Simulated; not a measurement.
System: Au, space group I4/mmm (No. 139).

The given structure:
```yaml
crystal:
  lattice:
    - [2.94382, -0.01831, 0.37811]
    - [-0.03189, 2.94192, 0.39176]
    - [-0.51837, -0.53957, 4.00972]
  atoms:
    - { symbol: Au, position: [0.25000, 0.25000, 0.75000] }
    - { symbol: Au, position: [0.75000, 0.75000, 0.25000] }
```

One of the inputs:
```
crystal:
  lattice:
    - [2.939289205, -0.0169584662, 0.3777047354]
    - [-0.0305117263, 2.9373857273, 0.3913230005]
    - [-0.5202174222, -0.5415080142, 4.0240345336]
  atoms:
    - { symbol: Au, position: [0.2500004497, 0.2499989582, 0.7500002595] }
    - { symbol: Au, position: [0.7499995503, 0.7500010418, 0.2499997405] }
basis:
  ecutwfc: 420
kpoints:
  mp_grid: { grid: [14, 14, 10] }
hamiltonian:
  xc: pbe
scf:
  occupations: { method: gaussian, width: 0.1 }
output:
  forces: true
  stress: true
  eigenvalues: true
relax:
  adjacent_minimum: "off"
  f_tol: 0.005
  max_steps: 80
  cell: { stress_tol: 0.05 }
```

Run as:
```bash
dft run input.yaml --threads 1 --pin off --max-ram 2560MiB --backend cpu --events-out ev --progress --plain --runs-dir out
```

Method: third-order Birch-Murnaghan fit to density functional energies at scaled volumes of the given relaxed cell, shape and atoms relaxed at each volume (as far as symmetry leaves them free); energies count from the fitted minimum; plane waves with PAW datasets, Γ-centred k mesh. Level: PBE, no spin polarisation.

```
       setting     value
   wave cutoff    420 eV
        k mesh  14×14×10
   occupations  Gaussian
smearing width    0.1 eV
```

Predict the energy above the minimum and pressure against volume. The volume takes the values 15.810, 16.349, 16.888, 17.427, 17.966, 18.505, 19.044, 19.763 Å³/atom.

A third-order Birch–Murnaghan fit gives V0 = 17.97 Å³/atom, B0 = 140 GPa and B′ = 5.9. The energy above the minimum is 151.9 meV/atom at volume 15.810 Å³/atom and 63.0 meV/atom at 19.763 Å³/atom; the lowest computed point is at volume 17.966 Å³/atom (−0.1 meV/atom), and no other minimum shows. The pressure falls from 26.11 GPa at volume 15.810 Å³/atom to −10.01 GPa at 19.763 Å³/atom, and changes sign near 17.97 Å³/atom. The solid is metallic at every point.

```json
{"volume (Å³/atom)": "15.810", "energy above the minimum (meV/atom)": "151.9", "pressure (GPa)": "26.11"}
{"volume (Å³/atom)": "16.349", "energy above the minimum (meV/atom)": "79.2", "pressure (GPa)": "17.47"}
{"volume (Å³/atom)": "16.888", "energy above the minimum (meV/atom)": "32.7", "pressure (GPa)": "10.44"}
{"volume (Å³/atom)": "17.427", "energy above the minimum (meV/atom)": "7.6", "pressure (GPa)": "4.69"}
{"volume (Å³/atom)": "17.966", "energy above the minimum (meV/atom)": "-0.1", "pressure (GPa)": "0.00"}
{"volume (Å³/atom)": "18.505", "energy above the minimum (meV/atom)": "6.6", "pressure (GPa)": "-3.81"}
{"volume (Å³/atom)": "19.044", "energy above the minimum (meV/atom)": "24.8", "pressure (GPa)": "-6.86"}
{"volume (Å³/atom)": "19.763", "energy above the minimum (meV/atom)": "63.0", "pressure (GPa)": "-10.01"}
```

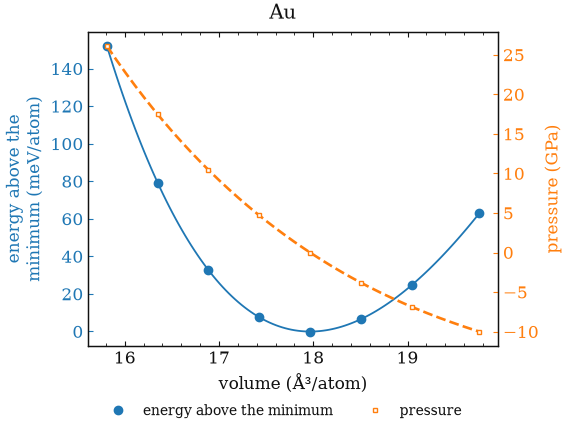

Limits of the calculation: structure snapped to symmetry.

Wall times with 2 atoms in the input, where recorded: PBE fixed-volume relaxation (7 runs), 12 to 17 s each; PBE cell relaxation, 27 s. They ran on one thread of Intel Xeon 6975P-C (Granite Rapids). This isn't a like-for-like benchmark. The hosts were shared, and the program was a development build.
